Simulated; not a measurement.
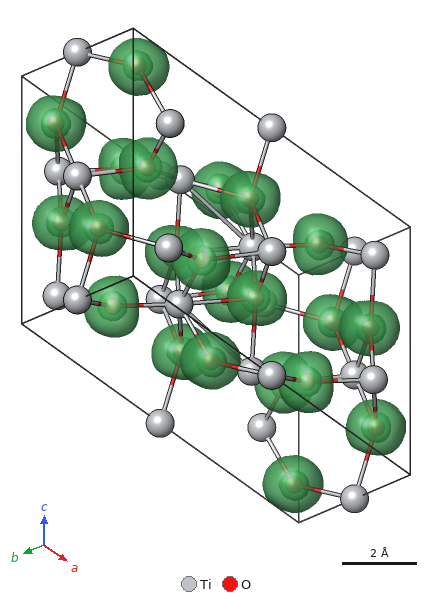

The picture shows: Ti3O5. Isosurface of the electron localisation function at 0.75 (green), seen at an oblique angle. Core shells and regions of very low density are left out. Sticks mark near contacts.

Space group C2/c; spin-polarised.

Level of theory: DFT r2SCAN, scalar-relativistic, plane waves, PAW.

Core electrons are frozen (PAW), and the valence fields are smoothed inside the atomic spheres.

> Describe the localisation domains.

The surface consists of 20 regions wrapped around O (the valence shell of each), counted in one cell of 32 atoms. Any copies at cell faces, edges or corners count once.

Values along some short contacts:
Ti–O (1.88 Å): the ELF peaks at about 0.85 in the valence shell of O, 0.6 Å from its nucleus, and is about 0.20 at the midpoint; no localised pair shows between them. Ti–Ti (2.86 Å): the ELF is about 0.10 at the midpoint: no shared electron pair shows on this line.

The r2SCAN cell relaxation behind this (16 atoms in its input) took 40 min of wall time on 4 threads of Intel Xeon at 2.5 GHz (Skylake/Cascade Lake), with a peak memory of 3.3 GiB. The host was shared with other jobs. The program was a development build.
